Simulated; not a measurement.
# What a change does: geometry relaxation on LiPb

System: LiPb (2 atoms in the cell).
Method of run A: DFT, PBEsol, PAW with the program's default frozen-core files, scalar-relativistic; relaxation of cell and atoms, no spin polarisation.

The structure derives from an entry of the Crystallography Open Database. Text and figures count atoms from 1; the logs count them from 0 in places.

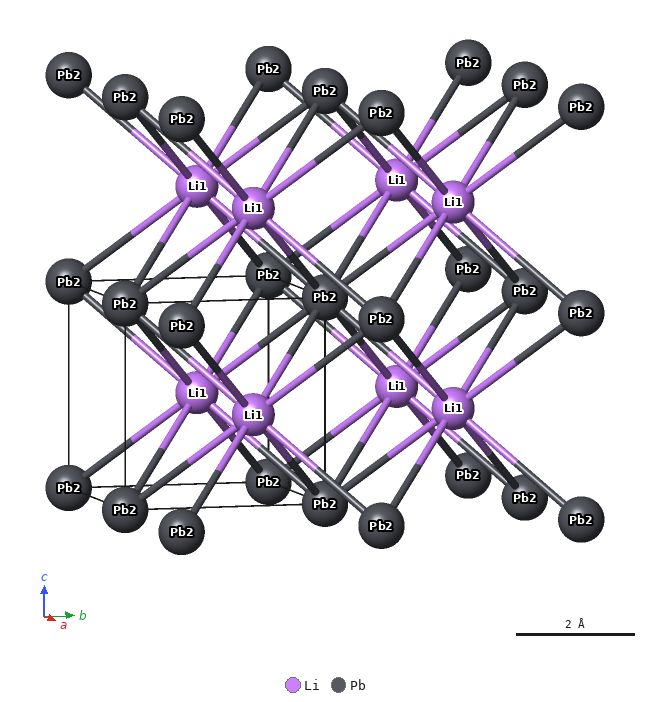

The input geometry (ball-and-stick view of the cell of the calculation, repeated 2 × 2 × 2, seen slightly off an axis; atoms are numbered from 1 in the order of the input). An atom can appear more than once, as a periodic image.

Input file, run A:
```yaml
crystal:
  lattice:
    - [3.522, 0.0, 0.0]
    - [0.0, 3.522, 0.0]
    - [0.0, 0.0, 3.522]
  atoms:
    - { symbol: Li, position: [0.5, 0.5, 0.5] }
    - { symbol: Pb, position: [0.0, 0.0, 0.0] }
kpoints:
  mp_grid: { grid: [12, 12, 12] }
scf:
  occupations: { method: fermi_dirac, width: 0.1 }
hamiltonian:
  xc: pbesol
  pseudopotentials: { kind: paw }
relax:
  f_tol: 0.002
  max_steps: 80
  cell: {}
output:
  forces: true
  stress: true
```

Launched with:
```bash
dft run input.yaml --threads 1 --pin off --max-ram 3072MiB --backend cpu --events-out ev --progress --plain --runs-dir out
```

Hardware: 1 thread of Arm Neoverse V1, 24 GiB of memory available, shared host.

Output, shortened to warnings, some set-up lines, iterations and results (run A):
```
Basis set: ecut = 420 eV, 847 PW (Γ), exchange–correlation on 48×48×48 points (8 copies of the dense FFT grid, shifted against one another)
Symmetry: 48 space group operations
k-points: 84 of 1728
Initial density: superposition of atomic densities (neutral atoms: chi_scale 0, normalization atom), corrected by the library's trained network
[...]
SCF iter   1: F=—  HF=-11958.533349 eV  |F-HF|=—  |Δ(HF+E_count)|=         —  Δρ=2.09e-3  dr2=1.09e-3  ethr=1.77e-3  ⟨swp⟩=6.0  Hψ=6261  notcnv=0
SCF iter   2: F=—  HF=-11958.531977 eV  |F-HF|=—  |Δ(HF+E_count)|=   1.37e-3  Δρ=1.15e-3  dr2=4.08e-4  ethr=6.43e-6  ⟨swp⟩=2.3  Hψ=2397  notcnv=0
SCF iter   3: F=—  HF=-11958.531853 eV  |F-HF|=—  |Δ(HF+E_count)|=   1.24e-4  Δρ=5.92e-4  dr2=2.19e-4  ethr=2.40e-6  ⟨swp⟩=2.0  Hψ=1802  notcnv=0
SCF iter   4: F=—  HF=-11958.531749 eV  |F-HF|=—  |Δ(HF+E_count)|=   1.04e-4  Δρ=1.31e-4  dr2=1.49e-5  ethr=1.29e-6  ⟨swp⟩=2.1  Hψ=1613  notcnv=0
SCF iter   5: F=—  HF=-11958.531740 eV  |F-HF|=—  |Δ(HF+E_count)|=   9.04e-6  Δρ=3.85e-5  dr2=1.44e-6  ethr=8.79e-8  ⟨swp⟩=2.0  Hψ=1720  notcnv=0
[... 16 lines ...]
SCF iter   2: F=—  HF=-11958.531863 eV  |F-HF|=—  |Δ(HF+E_count)|=   4.94e-6  Δρ=2.45e-6  dr2=9.05e-10  ethr=3.23e-11  ⟨swp⟩=2.9  Hψ=2233  notcnv=0
SCF iter   3: F=—  HF=-11958.531863 eV  |F-HF|=—  |Δ(HF+E_count)|=  9.91e-10  Δρ=1.10e-6  dr2=1.88e-10  ethr=5.32e-12  ⟨swp⟩=1.5  Hψ=1499  notcnv=0
SCF iter   4: F=-11958.531864 eV  HF=-11958.531864 eV  |F-HF|=7.28e-12  |Δ(HF+E_count)|=  2.75e-10  Δρ=1.02e-7  dr2=6.28e-12  ethr=1.00e-12  ⟨swp⟩=4.0  Hψ=4805  notcnv=0
SCF 4 converged in 4 iterations: F = -11958.531864 eV  dr2 = 6.28e-12
relax step   4: F+E_penalty+E_count = -11958.53186350 eV  Δ(F+E_penalty+E_count) = +1.824e-5 eV  max|allowed force component| = 5.506e-31 eV/Å  Δτ_max = 0.0000 Å  P = -0.000 …
basis re-selected at this cell: Δ(F+E_penalty+E_count) = +1.824e-5 eV, ΔP = -0.000 GPa vs the last step (what re-selecting the basis moved, of the pressure what is left beyond the Pulay correction that the steps carried, after the strain that the cell walked since its last selection, with what the …
SCF converged after 4 iterations
Free energy (F): -11958.531864 eV
Harris-Foulkes:  -11958.531864 eV  (|F-HF|=7.28e-12)
Internal energy: -11958.505804 eV  (E = F + TS)
E sigma→0 (E₀):  -11958.518834 eV
Entropy (-TS):   -0.026060 eV (-13.030 meV/atom)
Fermi energy:    8.354797 eV
--- Per-component energies (eV) ---
  E_band       = -139.587600
  E_kinetic    = 312.494358
  E_local      = -1234.132477  (includes V_loc(G=0)·N_el)
  E_nonlocal   = 318.331587
  E_hartree    = 479.982364
  E_xc         = -229.602353
  E_vxc        = -146.623625  (∫ρ·V_xc dr)
  E_paw        = -10276.698276  (= ΣΔE_a)
  E_vpaw       = -349.622130  (= ΣTr[D̂ρ^β])
  E_aug_tail   = 0.000063  (compensation charges beyond the density's cutoff)
  E_ewald      = -1328.943186
  E_core_change = 0.062117  (= ΣΔE_core)
  E_smearing   = -0.026060  (= −TS)
  E_closure    = -0.000000  (closes the sum)
  Σ components = -11958.531864   (vs F -11958.531864, Δ=0.00e0)
--- Forces (eV/Å), atoms counted from 1 ---
  atom   1  Li    -0.00000000    -0.00000000     0.00000000
  atom   2  Pb     0.00000000     0.00000000    -0.00000000
  max |Σ_I F_I| component: 1.00e-30 eV/Å
--- Stress (GPa, compression-positive) ---
       -0.000479       0.000000      -0.000000
        0.000000      -0.000479      -0.000000
       -0.000000      -0.000000      -0.000479
  P = ⅓ Tr σ = -0.0005 GPa (-0.005 kbar)
--- Relaxed structure (3 steps of the walk, 3 accepted, 1 SCFs on fresh bases) ---
  F+E_penalty+E_count = -11958.53186350 eV   max|allowed force component| = 5.506e-31 eV/Å   (the final SCF, on the basis selected at the relaxed cell)
  cell:  # Å, volume = 43.4708 Å³
    - [3.5161374528736, -5.537048590113303e-34, -4.814824860968089e-35]
    - [-4.574083617919685e-34, 3.5161374528736, 0.0]
    - [-4.814824860968089e-35, 0.0, 3.5161374528736]
  atoms:
    - { symbol: Li, position: [0.5, 0.5, 0.5] }
    - { symbol: Pb, position: [2.2784520447519597e-35, 2.734142453701202e-35, 4.556904089500189e-36] }
```

Run B used a changed input.

The two runs side by side:

| quantity | run A | run B |
| --- | --- | --- |
| outcome | converged | converged |
| free energy per atom (eV) | −5979.2659 | −5979.6066 |
| energy per atom, smearing taken to zero (eV) | −5979.2594 | −5979.6003 |
| pressure (GPa) | 0.00 | −0.01 |
| volume per atom (Å³) | 21.74 | 20.29 |
| largest force (eV/Å) | 0.000 | 0.000 |
| SCF iterations | 18 | 24 |
| irreducible k-points | 84 | 84 |
| wall time (shared host) | 9.5 s | 10 s |

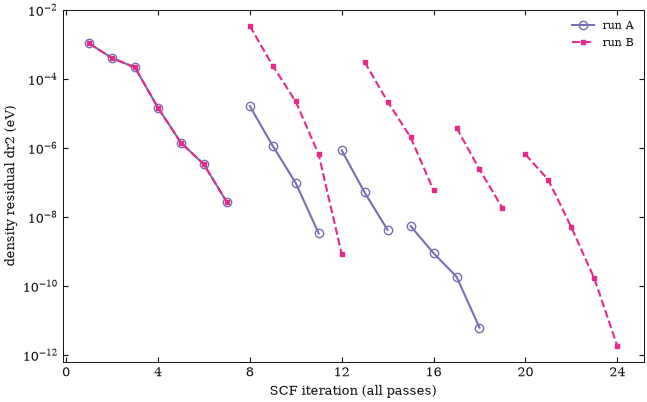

Convergence of the two runs: density residual dr2 against the SCF iteration. A break in a curve parts two SCF passes. Run A takes 18 iterations in all, and run B takes 24.

Which change of the input explains these differences?

The change (lines with − go, lines with + come):
```diff
+  dispersion: d3bj
```

The total energies belong to different models, so their difference says nothing on which is more stable or more accurate. The volume per atom goes from 21.74 to 20.29 Å³. The SCF takes 24 iterations over all geometry steps against 18.

Output, shortened to warnings, some set-up lines, iterations and results (run B):
```
Basis set: ecut = 420 eV, 847 PW (Γ), exchange–correlation on 48×48×48 points (8 copies of the dense FFT grid, shifted against one another)
Symmetry: 48 space group operations
k-points: 84 of 1728
Initial density: superposition of atomic densities (neutral atoms: chi_scale 0, normalization atom), corrected by the library's trained network
[...]
SCF iter   1: F=—  HF=-11959.187131 eV  |F-HF|=—  |Δ(HF+E_count)|=         —  Δρ=2.09e-3  dr2=1.09e-3  ethr=1.77e-3  ⟨swp⟩=6.0  Hψ=6261  notcnv=0
SCF iter   2: F=—  HF=-11959.185758 eV  |F-HF|=—  |Δ(HF+E_count)|=   1.37e-3  Δρ=1.15e-3  dr2=4.08e-4  ethr=6.43e-6  ⟨swp⟩=2.3  Hψ=2397  notcnv=0
SCF iter   3: F=—  HF=-11959.185635 eV  |F-HF|=—  |Δ(HF+E_count)|=   1.24e-4  Δρ=5.92e-4  dr2=2.19e-4  ethr=2.40e-6  ⟨swp⟩=2.0  Hψ=1802  notcnv=0
SCF iter   4: F=—  HF=-11959.185531 eV  |F-HF|=—  |Δ(HF+E_count)|=   1.04e-4  Δρ=1.31e-4  dr2=1.49e-5  ethr=1.29e-6  ⟨swp⟩=2.1  Hψ=1613  notcnv=0
SCF iter   5: F=—  HF=-11959.185522 eV  |F-HF|=—  |Δ(HF+E_count)|=   9.04e-6  Δρ=3.85e-5  dr2=1.44e-6  ethr=8.79e-8  ⟨swp⟩=2.0  Hψ=1720  notcnv=0
[... 24 lines ...]
SCF iter   3: F=—  HF=-11959.213162 eV  |F-HF|=—  |Δ(HF+E_count)|=   4.90e-8  Δρ=6.50e-6  dr2=5.05e-9  ethr=7.05e-10  ⟨swp⟩=2.4  Hψ=1664  notcnv=0
SCF iter   4: F=—  HF=-11959.213162 eV  |F-HF|=—  |Δ(HF+E_count)|=   1.12e-9  Δρ=1.20e-6  dr2=1.67e-10  ethr=2.97e-11  ⟨swp⟩=2.1  Hψ=1692  notcnv=0
SCF iter   5: F=-11959.213162 eV  HF=-11959.213162 eV  |F-HF|=1.82e-12  |Δ(HF+E_count)|=  9.82e-11  Δρ=9.37e-8  dr2=1.85e-12  ethr=1.00e-12  ⟨swp⟩=5.9  Hψ=4326  notcnv=0
SCF 5 converged in 5 iterations: F = -11959.213162 eV  dr2 = 1.85e-12
relax step   5: F+E_penalty+E_count = -11959.21316230 eV  Δ(F+E_penalty+E_count) = +2.873e-4 eV  max|allowed force component| = 1.249e-30 eV/Å  Δτ_max = 0.0000 Å  P = -0.008 …
basis re-selected at this cell: Δ(F+E_penalty+E_count) = +2.873e-4 eV, ΔP = -0.003 GPa vs the last step (what re-selecting the basis moved, of the pressure what is left beyond the Pulay correction that the steps carried, after the strain that the cell walked since its last selection, with what the …
SCF converged after 5 iterations
Free energy (F): -11959.213162 eV
Harris-Foulkes:  -11959.213162 eV  (|F-HF|=1.82e-12)
Internal energy: -11959.187914 eV  (E = F + TS)
E sigma→0 (E₀):  -11959.200538 eV
Entropy (-TS):   -0.025249 eV (-12.624 meV/atom)
Fermi energy:    9.223319 eV
--- Per-component energies (eV) ---
  E_band       = -126.365607
  E_kinetic    = 313.905593
  E_local      = -1186.680962  (includes V_loc(G=0)·N_el)
  E_nonlocal   = 318.391571
  E_hartree    = 462.710632
  E_xc         = -230.208353
  E_vxc        = -147.437845  (∫ρ·V_xc dr)
  E_paw        = -10276.902416  (= ΣΔE_a)
  E_vpaw       = -349.965272  (= ΣTr[D̂ρ^β])
  E_aug_tail   = 0.000060  (compensation charges beyond the density's cutoff)
  E_ewald      = -1359.760518
  E_disp       = -0.705636  (pairwise vdW)
  E_core_change = 0.062117  (= ΣΔE_core)
  E_smearing   = -0.025249  (= −TS)
  E_closure    = -0.000000  (closes the sum)
  Σ components = -11959.213162   (vs F -11959.213162, Δ=0.00e0)
--- Forces (eV/Å), atoms counted from 1 ---
  atom   1  Li    -0.00000000    -0.00000000    -0.00000000
  atom   2  Pb    -0.00000000    -0.00000000    -0.00000000
  max |Σ_I F_I| component: 3.81e-30 eV/Å
--- Stress (GPa, compression-positive) ---
       -0.008256       0.000000       0.000000
        0.000000      -0.008256      -0.000000
        0.000000      -0.000000      -0.008256
  P = ⅓ Tr σ = -0.0083 GPa (-0.083 kbar)
--- Relaxed structure (4 steps of the walk, 4 accepted, 1 SCFs on fresh bases) ---
  F+E_penalty+E_count = -11959.21316230 eV   max|allowed force component| = 1.249e-30 eV/Å   (the final SCF, on the basis selected at the relaxed cell)
  cell:  # Å, volume = 40.5816 Å³
    - [3.436448440208055, 4.49383653690355e-34, -7.7037197775489426e-34]
    - [-6.41976648129078e-35, 3.436448440208055, 0.0]
    - [-1.0271626370065259e-33, -6.419766481290786e-35, 3.436448440208055]
  atoms:
    - { symbol: Li, position: [0.5000000000000001, 0.5000000000000001, 0.5000000000000001] }
[...]
```

For both runs: Spin–orbit coupling is left out, which matters for Pb.
